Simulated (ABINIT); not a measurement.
Phonon calculation, with input and output: GaN (part 3 of 3)

Continued. System: GaN (2 atoms in the cell). Method: Kohn-Sham DFT of a periodic cell, PBE, spin-orbit coupling, JTH PAW PBE v2.0, no spin polarisation (ABINIT 10.8.3); cutoff 598.65 eV, 6×6×6 k-mesh, fixed occupations. The structure derives from a Materials Project entry.

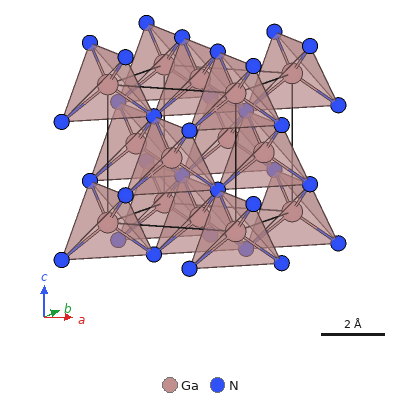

Fig. 1: The structure (polyhedral view of the cell 4 times as large as that of the calculation, set on its symmetry axes, seen slightly off an axis; polyhedra are completed across the faces of the cell).

The program's output, continued
```
 getcut: wavevector=  0.0000  0.0000  0.0000  ngfft=  27  27  27
         ecut(hartree)=     22.000   => boxcut(ratio)=   2.04770

 Fine grid specifications (used for densities):

 getcut: wavevector=  0.0000  0.0000  0.0000  ngfft=  36  36  36
         ecut(hartree)=     44.000   => boxcut(ratio)=   2.00189
--------------------------------------------------------------------------------

-open ddk wf file :runo_DS2_1WF7
-open ddk wf file :runo_DS2_1WF8
-open ddk wf file :runo_DS2_1WF9

 ==>  initialize data related to q vector <==

 The list of irreducible perturbations for this q vector is:
    1)    idir= 1    ipert=   1
    2)    idir= 1    ipert=   2
    3)    idir= 1    ipert=   4

================================================================================

 The perturbation idir=   2  ipert=   1 is
 symmetric of a previously calculated perturbation.
 So, its SCF calculation is not needed.

 The perturbation idir=   3  ipert=   1 is
 symmetric of a previously calculated perturbation.
 So, its SCF calculation is not needed.

 The perturbation idir=   2  ipert=   2 is
 symmetric of a previously calculated perturbation.
 So, its SCF calculation is not needed.

 The perturbation idir=   3  ipert=   2 is
 symmetric of a previously calculated perturbation.
 So, its SCF calculation is not needed.

 The perturbation idir=   2  ipert=   4 is
 symmetric of a previously calculated perturbation.
 So, its SCF calculation is not needed.

 The perturbation idir=   3  ipert=   4 is
 symmetric of a previously calculated perturbation.
 So, its SCF calculation is not needed.

--------------------------------------------------------------------------------
 Perturbation wavevector (in red.coord.)   0.000000  0.000000  0.000000
 Perturbation : displacement of atom   1   along direction   1
 The set of symmetries contains only one element for this perturbation.
 symkpt : not enough symmetry to change the number of k points.

--------------------------------------------------------------------------------

--------------------------------------------------------------------------------

 Initialisation of the first-order wave-functions :
  ireadwf=   0

--- !BeginCycle
iteration_state: {dtset: 3, }
solver: {iscf: 7, nstep: 80, nline: 4, wfoptalg: 10, }
tolerances: {tolvrs: 1.00E-08, }
...

     iter   2DEtotal(Ha)        deltaE(Ha) residm    vres2
-ETOT  1   347.11044149481      1.337E+03 1.488E+00 2.775E+06
 ETOT  2   51.696249813539     -2.954E+02 5.208E-01 3.807E+05
 ETOT  3   5.4362315866657     -4.626E+01 1.249E-01 4.009E+03
 ETOT  4   4.7810310056612     -6.552E-01 1.572E-03 3.701E+02
 ETOT  5   4.7512900135062     -2.974E-02 1.295E-04 1.312E+01
 ETOT  6   4.7508859725786     -4.040E-04 3.436E-06 1.039E+00
 ETOT  7   4.7508745068145     -1.147E-05 2.586E-07 8.987E-02
 ETOT  8   4.7508737931349     -7.137E-07 8.528E-09 7.891E-03
 ETOT  9   4.7508737859649     -7.170E-09 1.094E-09 7.104E-04
 ETOT 10   4.7508737854346     -5.303E-10 8.309E-12 6.454E-05
 ETOT 11   4.7508737852186     -2.161E-10 2.432E-12 5.901E-06
 ETOT 12   4.7508737851932     -2.512E-11 5.167E-14 5.203E-07
 ETOT 13   4.7508737852013      8.072E-12 7.780E-15 4.682E-08
 ETOT 14   4.7508737852068      5.230E-12 4.235E-16 4.227E-09

 At SCF step   14       vres2   =  4.23E-09 < tolvrs=  1.00E-08 =>converged.
-open ddk wf file :runo_DS2_1WF7
-open ddk wf file :runo_DS2_1WF8
-open ddk wf file :runo_DS2_1WF9
================================================================================

 ----iterations are completed or convergence reached----

 Mean square residual over all n,k,spin=   10.411E-18; max=  42.351E-17

 2DEtotal=    0.4750873785E+01 Ha. Also 2DEtotal=    0.129277861575E+03 eV
    (2DErelax=    9.9499740763E+02 Ha. 2DEnonrelax=   -9.9024653385E+02 Ha)
    (  non-var. 2DEtotal :    4.7508737944E+00 Ha)

--------------------------------------------------------------------------------
 Perturbation wavevector (in red.coord.)   0.000000  0.000000  0.000000
 Perturbation : displacement of atom   2   along direction   1
 The set of symmetries contains only one element for this perturbation.
 symkpt : not enough symmetry to change the number of k points.

--------------------------------------------------------------------------------

--------------------------------------------------------------------------------

 Initialisation of the first-order wave-functions :
  ireadwf=   0

--- !BeginCycle
iteration_state: {dtset: 3, }
solver: {iscf: 7, nstep: 80, nline: 4, wfoptalg: 10, }
tolerances: {tolvrs: 1.00E-08, }
...

     iter   2DEtotal(Ha)        deltaE(Ha) residm    vres2
-ETOT  1   104.52938881704     -4.555E+02 4.799E+00 3.761E+05
 ETOT  2   7.7815463096843     -9.675E+01 1.527E+00 1.262E+04
 ETOT  3   5.1296533498173     -2.652E+00 2.284E-01 1.811E+02
 ETOT  4   5.0876500818060     -4.200E-02 9.763E-04 4.776E+00
 ETOT  5   5.0871684989285     -4.816E-04 3.346E-05 3.816E-01
 ETOT  6   5.0870893953794     -7.910E-05 9.219E-06 1.656E-02
 ETOT  7   5.0870870369567     -2.358E-06 6.456E-08 9.438E-04
 ETOT  8   5.0870869972189     -3.974E-08 4.304E-10 7.433E-05
 ETOT  9   5.0870869957655     -1.453E-09 3.956E-11 6.767E-06
 ETOT 10   5.0870869956656     -9.993E-11 5.582E-12 6.378E-07
 ETOT 11   5.0870869956346     -3.104E-11 1.742E-13 5.188E-08
 ETOT 12   5.0870869956349      3.411E-13 9.916E-15 4.784E-09

 At SCF step   12       vres2   =  4.78E-09 < tolvrs=  1.00E-08 =>converged.
-open ddk wf file :runo_DS2_1WF7
-open ddk wf file :runo_DS2_1WF8
-open ddk wf file :runo_DS2_1WF9
================================================================================

 ----iterations are completed or convergence reached----

 Mean square residual over all n,k,spin=   16.426E-17; max=  99.161E-16

 2DEtotal=    0.5087086996E+01 Ha. Also 2DEtotal=    0.138426689105E+03 eV
    (2DErelax=   -5.5498227290E+02 Ha. 2DEnonrelax=    5.6006935990E+02 Ha)
    (  non-var. 2DEtotal :    5.0870869572E+00 Ha)

--------------------------------------------------------------------------------
 Perturbation wavevector (in red.coord.)   0.000000  0.000000  0.000000
 Perturbation : homogeneous electric field along direction   1
 The set of symmetries contains only one element for this perturbation.
 symkpt : not enough symmetry to change the number of k points.

--------------------------------------------------------------------------------

--------------------------------------------------------------------------------

 Initialisation of the first-order wave-functions :
  ireadwf=   0

--- !BeginCycle
iteration_state: {dtset: 3, }
solver: {iscf: 7, nstep: 80, nline: 4, wfoptalg: 10, }
tolerances: {tolvrs: 1.00E-08, }
...

     iter   2DEtotal(Ha)        deltaE(Ha) residm    vres2
-ETOT  1  -97.794338460786     -9.779E+01 1.669E+01 4.596E+03
 ETOT  2  -98.690266439370     -8.959E-01 3.573E-02 4.234E+02
 ETOT  3  -98.750039503550     -5.977E-02 2.518E-03 9.811E+00
 ETOT  4  -98.750474637898     -4.351E-04 6.072E-06 8.609E-01
 ETOT  5  -98.750556575736     -8.194E-05 2.873E-07 1.387E-01
 ETOT  6  -98.750589523034     -3.295E-05 1.376E-07 7.857E-03
 ETOT  7  -98.750590005072     -4.820E-07 5.491E-09 8.410E-04
 ETOT  8  -98.750590183060     -1.780E-07 1.254E-10 6.452E-05
 ETOT  9  -98.750590183648     -5.887E-10 1.836E-11 7.118E-06
 ETOT 10  -98.750590184468     -8.194E-10 7.911E-13 4.310E-07
 ETOT 11  -98.750590184475     -6.779E-12 7.685E-14 3.893E-08
 ETOT 12  -98.750590184475     -6.537E-13 8.025E-15 3.356E-09

 At SCF step   12       vres2   =  3.36E-09 < tolvrs=  1.00E-08 =>converged.
-open ddk wf file :runo_DS2_1WF7
-open ddk wf file :runo_DS2_1WF8
-open ddk wf file :runo_DS2_1WF9
================================================================================

 ----iterations are completed or convergence reached----

 Mean square residual over all n,k,spin=   44.695E-17; max=  80.247E-16

 2DEtotal=   -0.9875059018E+02 Ha. Also 2DEtotal=   -0.268714045153E+04 eV
    (  non-var. 2DEtotal :   -9.8750590532E+01 Ha)
================================================================================

 ---- first-order wavefunction calculations are completed ----

 ==> Compute Derivative Database <==
 The violation of the charge neutrality conditions
 by the effective charges is as follows :
    atom        electric field
 displacement     direction
       1               1        0.000058        0.000000
       1               2        0.000000        0.000000
       1               3       -0.000000        0.000000
       2               1        0.000000        0.000000
       2               2        0.000058        0.000000
       2               3       -0.000000        0.000000
       3               1       -0.000000        0.000000
       3               2       -0.000000        0.000000
       3               3        0.000058        0.000000

 Effective charge tensors after
 imposition of the charge neutrality (if requested by user),
 and eventual restriction to some part :
   atom    displacement
         1         1    2.664584E+00    8.040004E-12   -2.712695E-15
         1         2    8.042265E-12    2.664584E+00   -8.039083E-12
         1         3   -1.585344E-15   -8.040004E-12    2.664584E+00
         2         1   -2.664584E+00   -8.040004E-12    2.712695E-15
         2         2   -8.042265E-12   -2.664584E+00    8.039083E-12
         2         3    1.585344E-15    8.040004E-12   -2.664584E+00
 Now, the imaginary part of the dynamical matrix is zeroed

  Dynamical matrix, in cartesian coordinates,
   if specified in the inputs, asr has been imposed
     j1       j2             matrix element
  dir pert dir pert     real part    imaginary part

   1    1   1    1         0.1300510518         0.0000000000
   1    1   1    2        -0.1300510518         0.0000000000

   2    1   2    1         0.1300510518         0.0000000000
   2    1   2    2        -0.1300510518         0.0000000000

   3    1   3    1         0.1300510518         0.0000000000
   3    1   3    2        -0.1300510518         0.0000000000

   1    2   1    1        -0.1300510543         0.0000000000
   1    2   1    2         0.1300510543         0.0000000000

   2    2   2    1        -0.1300510543         0.0000000000
   2    2   2    2         0.1300510543         0.0000000000

   3    2   3    1        -0.1300510543         0.0000000000
   3    2   3    2         0.1300510543         0.0000000000

  Dielectric tensor, in cartesian coordinates,
     j1       j2             matrix element
  dir pert dir pert     real part    imaginary part

   1    4   1    4         5.9208714829        -0.0000000000

   2    4   2    4         5.9208714829        -0.0000000000

   3    4   3    4         5.9208714829        -0.0000000000

  Effective charges, in cartesian coordinates,
  (from electric field response)
   if specified in the inputs, charge neutrality has been imposed
     j1       j2             matrix element
  dir pert dir pert     real part    imaginary part

   1    1   1    4         2.6645842114         0.0000000000
   1    2   1    4        -2.6645842114         0.0000000000

   2    1   2    4         2.6645842116         0.0000000000
   2    2   2    4        -2.6645842116         0.0000000000

   3    1   3    4         2.6645842114         0.0000000000
   3    2   3    4        -2.6645842114         0.0000000000

  Effective charges, in cartesian coordinates,
  (from phonon response)
   if specified in the inputs, charge neutrality has been imposed
     j1       j2             matrix element
  dir pert dir pert     real part    imaginary part

   1    4   1    1         2.6645841721         0.0000000000

   2    4   2    1         2.6645841724         0.0000000000

   3    4   3    1         2.6645841721         0.0000000000

   1    4   1    2        -2.6645841721         0.0000000000

   2    4   2    2        -2.6645841724         0.0000000000

   3    4   3    2        -2.6645841721         0.0000000000

  Warning: The rigid-atom proper piezoelectric tensor
  from  electric field response requires nsym=1

  Phonon wavevector (reduced coordinates) :  0.00000  0.00000  0.00000
 Phonon energies in Hartree :
   0.000000E+00  0.000000E+00  0.000000E+00  2.473205E-03  2.473205E-03
   2.473205E-03
 Phonon frequencies in cm-1    :
   0.000000E+00  0.000000E+00  0.000000E+00  5.428059E+02  5.428059E+02
   5.428059E+02

  Phonon at Gamma, with non-analyticity in the
  direction (cartesian coordinates)  1.00000  0.00000  0.00000
 Phonon energies in Hartree :
   0.000000E+00  0.000000E+00  0.000000E+00  2.473205E-03  2.473205E-03
   3.271918E-03
 Phonon frequencies in cm-1    :
   0.000000E+00  0.000000E+00  0.000000E+00  5.428059E+02  5.428059E+02
   7.181030E+02

  Phonon at Gamma, with non-analyticity in the
  direction (cartesian coordinates)  0.00000  1.00000  0.00000
 Phonon energies in Hartree :
   0.000000E+00  0.000000E+00  0.000000E+00  2.473205E-03  2.473205E-03
   3.271918E-03
 Phonon frequencies in cm-1    :
   0.000000E+00  0.000000E+00  0.000000E+00  5.428059E+02  5.428059E+02
   7.181030E+02

  Phonon at Gamma, with non-analyticity in the
  direction (cartesian coordinates)  0.00000  0.00000  1.00000
 Phonon energies in Hartree :
   0.000000E+00  0.000000E+00  0.000000E+00  2.473205E-03  2.473205E-03
   3.271918E-03
 Phonon frequencies in cm-1    :
   0.000000E+00  0.000000E+00  0.000000E+00  5.428059E+02  5.428059E+02
   7.181030E+02

== END DATASET(S) ==============================================================
================================================================================

 -outvars: echo values of variables after computation  --------
            acell      6.0224270025E+00  6.0224270025E+00  6.0224270025E+00 Bohr
           etotal1    -8.9138049115E+01
           etotal2    -2.1086592352E+01
           etotal3    -9.8750590184E+01
            fcart1    -0.0000000000E+00 -0.0000000000E+00 -0.0000000000E+00
                      -0.0000000000E+00 -0.0000000000E+00 -0.0000000000E+00
            fcart3     0.0000000000E+00  0.0000000000E+00  0.0000000000E+00
                       0.0000000000E+00  0.0000000000E+00  0.0000000000E+00
            rprim      0.0000000000E+00  7.0710678120E-01  7.0710678120E-01
                       7.0710678120E-01  0.0000000000E+00  7.0710678120E-01
                       7.0710678120E-01  7.0710678120E-01  0.0000000000E+00
           strten1    -1.3933252383E-04 -1.3933252383E-04 -1.3933252383E-04
                       0.0000000000E+00  0.0000000000E+00  0.0000000000E+00
           strten3     0.0000000000E+00  0.0000000000E+00  0.0000000000E+00
                       0.0000000000E+00  0.0000000000E+00  0.0000000000E+00
           xangst      0.0000000000E+00  0.0000000000E+00  0.0000000000E+00
                       1.1267503038E+00  1.1267503038E+00  1.1267503038E+00
             xred      0.0000000000E+00  0.0000000000E+00  0.0000000000E+00
                       2.5000000000E-01  2.5000000000E-01  2.5000000000E-01
 Calculation completed.
```

The run was set up as follows.

Input
```
ndtset 3

pp_dirpath "./"
pseudos "Ga.GGA_PBE-JTH.xml, N.GGA_PBE-JTH.xml"

acell 3.1869311219 3.1869311219 3.1869311219 Angstrom
rprim
     0.0000000000     0.7071067812     0.7071067812
     0.7071067812     0.0000000000     0.7071067812
     0.7071067812     0.7071067812     0.0000000000
ntypat 2
znucl 31 7
natom 2
typat 1 2
xred
            0.0            0.0            0.0
            1/4            1/4            1/4

ecut 22.0
pawecutdg 44.0

ngkpt 6 6 6
nshiftk 4
shiftk
     0.5000000000     0.5000000000     0.5000000000
     0.5000000000     0.0000000000     0.0000000000
     0.0000000000     0.5000000000     0.0000000000
     0.0000000000     0.0000000000     0.5000000000

ixc 11

nband 18
occopt 1

nspinor 2
nspden 1
pawspnorb 1

nstep 80
diemac 6.0

prteig 0
prtebands 0
prtwf 0
prtden 0
prtpot 0

kptopt1 4
tolvrs1 1.0e-11
prtwf1 1
tolwfr1 1.0e-15

iscf2 -3
rfelfd2 2
rfdir2 1 1 1
getwfk2 1
kptopt2 3
nqpt2 1
qpt2 0.0 0.0 0.0
tolwfr2 1.0e-18
prtwf2 1

rfelfd3 3
rfphon3 1
rfatpol3 1 2
rfdir3 1 1 1
getwfk3 1
getddk3 2
kptopt3 3
nqpt3 1
qpt3 0.0 0.0 0.0
tolvrs3 1.0e-8
```

File mrgddb.in
```
merged_DDB
GaN
2
runo_DS1_DDB
runo_DS3_DDB
```

File anaddb.abi
```
ddb_filepath "merged_DDB"
output_file "anaddb.abo"
outdata_prefix "ana"
asr 1
chneut 1
dipdip 1
dieflag 1
enunit 0
nfreq 1
frmin 0.0
frmax 0.0
eivec 1
nph1l 1
qph1l 0.0 0.0 0.0 1.0
nph2l 3
qph2l
  1.0 0.0 0.0 0.0
  0.0 1.0 0.0 0.0
  0.0 0.0 1.0 0.0
```

Launched with:
```bash
mpirun --bind-to none -np 4 abinit run.abi > log 2>&1
mrgddb < mrgddb.in > mrgddb.log 2>&1
anaddb anaddb.abi > anaddb.log 2>&1
```

Results in brief

```json
{"quantity": "outcome", "value": "converged"}
{"quantity": "space group (tolerance 0.01 Å)", "value": "F-43m (216)"}
{"quantity": "electrons treated", "value": "18"}
{"quantity": "free energy", "value": "−2425.5699 eV"}
{"quantity": "Fermi energy of the self-consistent step", "value": "5.689 eV"}
{"quantity": "pressure", "value": "4.10 GPa"}
{"quantity": "largest force (length of the vector)", "value": "under 0.001 eV/Å"}
{"quantity": "ε∞ (xx, yy, zz)", "value": "5.92, 5.92, 5.92"}
{"quantity": "Born charges (mean of the diagonal)", "value": "Ga1 (2.66 e); N2 (−2.66 e)"}
{"quantity": "hardware", "value": "4 threads of Arm Neoverse V2, 24 GiB of memory available, shared host"}
{"quantity": "wall time", "value": "22 min (CPU time 88 min)"}
{"quantity": "peak memory", "value": "2.4 GiB"}
```

Remarks

Points of doubt noted for this run: cutoff too low for stress.
